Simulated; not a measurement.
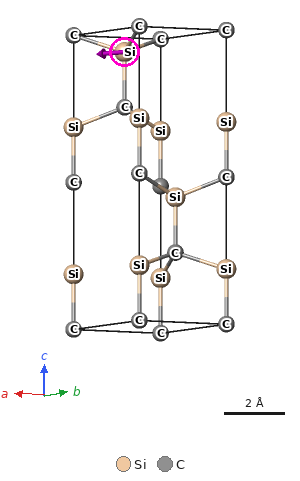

Crystalline SiC (P6_3mc): Si1 (one in each cell of 8 atoms) is moved along Cartesian [1 -1 0], all else fixed. The picture shows the reference cell. The purple arrows give the direction of positive displacement. The ringed atoms are those of the scanned coordinate. Style: ball-and-stick. Shown: the cell of the calculation, from a free direction.

All numbers below come from an electronic-structure code, DFT PBE, scalar-relativistic, plane waves, PAW. (plane-wave cutoff 420 eV; k-point mesh 12 × 12 × 4; occupations gaussian; smearing width 0.05 eV; no spin polarisation). Energies (free energies at the smearing named) are counted from the cell as listed in its source, which wasn't relaxed.

The input:
```yaml
crystal:
  lattice:
    - [3.0756941497, 0.0, 0.0]
    - [-1.5378470748, 2.6636292679, 0.0]
    - [0.0, 0.0, 10.07064648]
  atoms:
    - { symbol: Si, position: [0.6666666667, 0.3333333333, 0.93784198] }
    - { symbol: Si, position: [0.3333333333, 0.6666666667, 0.43784198] }
    - { symbol: Si, position: [0.0, 0.0, 0.68789438] }
    - { symbol: Si, position: [0.0, 0.0, 0.18789438] }
    - { symbol: C, position: [0.6666666667, 0.3333333333, 0.74980259] }
    - { symbol: C, position: [0.3333333333, 0.6666666667, 0.24980259] }
    - { symbol: C, position: [0.0, 0.0, 0.50046005] }
    - { symbol: C, position: [0.0, 0.0, 0.00046005] }
basis:
  ecutwfc: 420
kpoints:
  mp_grid: { grid: [12, 12, 4] }
hamiltonian:
  xc: pbe
scf:
  occupations: { method: gaussian, width: 0.05 }
output:
  forces: true
  stress: true
  eigenvalues: true
  write_density: true
  write_potential: true
  elf: true
  volumetric_format: npy
```

Run as
```bash
dft run input.yaml --threads 2 --pin off --max-ram 5120MiB --backend cpu --events-out ev --progress --plain --runs-dir out
```

Predict the energy profile (the displacement: −0.4500, −0.3375, −0.2250, −0.1125, 0.0000, 0.1125, 0.2250, 0.3375, 0.3938, 0.4500 Å).

| displacement (Å) | energy change (eV/cell) |
| --- | --- |
| −0.4500 | 1.54 |
| −0.3375 | 0.93 |
| −0.2250 | 0.44 |
| −0.1125 | 0.12 |
| 0.0000 | 0.00 |
| 0.1125 | 0.14 |
| 0.2250 | 0.59 |
| 0.3375 | 1.46 |
| 0.3938 | 2.08 |
| 0.4500 | 2.86 |

The lowest computed point lies at the displacement 0.00 Å (0.00 eV/cell). The curvature at zero is about 20 eV/Å². The well is lopsided: at ±0.4500 Å the energy is 1.9 times higher on the positive side. At the highest point the shortest interatomic distance is 1.49 Å, against 1.88 Å in the reference. The distortion takes the space group from P6_3mc to P1.

The computed profile:

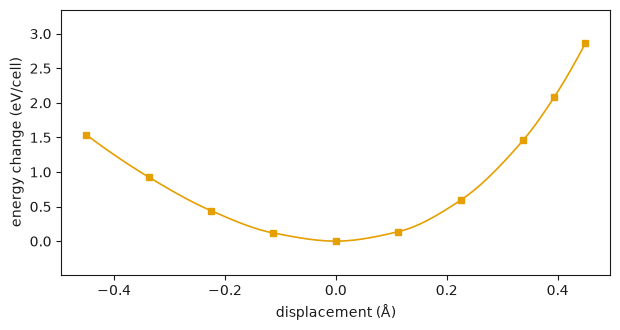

Run times: 10 of the runs behind this (PBE single point; inputs of 8 atoms) took 3.2 to 18 s of wall time each (median 12 s), on 2 threads of Intel Xeon 6975P-C (Granite Rapids). The hosts were shared, so the times are rough. The program was a development build.
